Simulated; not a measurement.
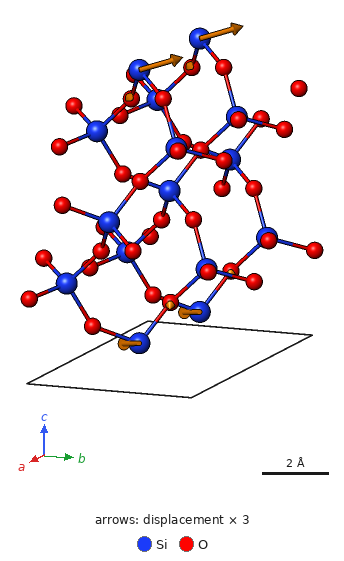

A relaxation of a slab of composition Si7O12 (cut from the P3_121 phase). The starting structure is drawn; orange arrows show the displacements, magnified 3 times.

A ball-and-stick model of the 2 × 1 repeat of the cell, outlined in the plane, without the vacuum (origin shifted), seen slightly off an axis.

Case: (1 0 0) slab, atoms relaxed. The slab is the (1 0 0) face of SiO2.

Theory: DFT PBEsol, scalar-relativistic, plane waves, PAW.

Input file:
```yaml
crystal:
  lattice:
    - [4.9474803995, 0.0, 0.0]
    - [0.0, 5.440497916, 0.0]
    - [0.0, 0.0, 23.5694967576]
  atoms:
    - { symbol: Si, position: [0.97038636, 0.5000169868, 0.3182078971] }
    - { symbol: O, position: [0.1603253493, 0.2854779349, 0.3446565196] }
    - { symbol: O, position: [0.7790868219, 0.6188172169, 0.3667506783] }
    - { symbol: O, position: [0.5609046285, 0.0479229294, 0.3931997281] }
    - { symbol: Si, position: [0.2649650204, 0.1666923604, 0.4037041418] }
    - { symbol: Si, position: [0.7649650204, 0.8333585998, 0.4145037553] }
    - { symbol: O, position: [0.0609046285, 0.9521280309, 0.425008169] }
    - { symbol: O, position: [0.2790868219, 0.3812337434, 0.4514572188] }
    - { symbol: O, position: [0.6603253493, 0.7145730254, 0.4735513776] }
    - { symbol: Si, position: [0.47038636, 0.5000339735, 0.5] }
    - { symbol: O, position: [0.6603253493, 0.2854949217, 0.5264486224] }
    - { symbol: O, position: [0.2790868219, 0.6188342036, 0.5485427812] }
    - { symbol: O, position: [0.0609046285, 0.0479399161, 0.574991831] }
    - { symbol: Si, position: [0.7649650204, 0.1667093472, 0.5854962447] }
    - { symbol: Si, position: [0.2649650204, 0.8333755866, 0.5962958582] }
    - { symbol: O, position: [0.5609046285, 0.9521450177, 0.6068002719] }
    - { symbol: O, position: [0.7790868219, 0.3812507302, 0.6332493217] }
    - { symbol: O, position: [0.1603253493, 0.7145900121, 0.6553434804] }
    - { symbol: Si, position: [0.97038636, 0.5000509603, 0.6817921029] }
basis:
  ecutwfc: 420
kpoints:
  mp_grid: { grid: [6, 5, 1] }
hamiltonian:
  xc: pbesol
scf:
  occupations: { method: gaussian, width: 0.05 }
output:
  forces: true
  eigenvalues: true
  write_density: true
  write_potential: true
  elf: true
  volumetric_format: npy
relax:
  adjacent_minimum: "off"
  f_tol: 0.02
  max_steps: 60
efield:
  axis: 3
  dipole_correction: true
  ramp_width: 0.04
```

Launched with:
```bash
dft run input.yaml --threads 2 --pin off --max-ram 5120MiB --backend cpu --events-out ev --progress --plain --runs-dir out
```

What happened in the run?

The largest moves relative to the structure's centre, 0.49 Å, are those of Si1 and Si19. Si19 goes at 78° to the normal (+c side). Largest moves by element: Si 0.49 Å, O 0.11 Å. The cell doesn't change. Among the contacts that change: O17–Si19 1.619 → 1.659 Å, O2–Si5 1.619 → 1.626 Å. Among the angles between lasting bonds that change: Si14–O17–Si19 143.3° → 164.7°, O2–Si1–O3 110.7° → 103.9°, Si1–O2–Si5 143.3° → 146.3°. Over 6 accepted moves (7 points after the start) the energy falls by 0.308 eV per cell of the calculation. The largest force component goes from 2.2 to 0.0064 eV/Å. The line search rejected the trial step at point 5 of the run, counted from 0.

Cost: the PBEsol relaxation behind this (19 atoms in its input) took 6 min on 2 threads of Intel Xeon Platinum 8488C (Sapphire Rapids), with a peak memory of 1.2 GiB. The host was shared with other jobs. The program was a development build.
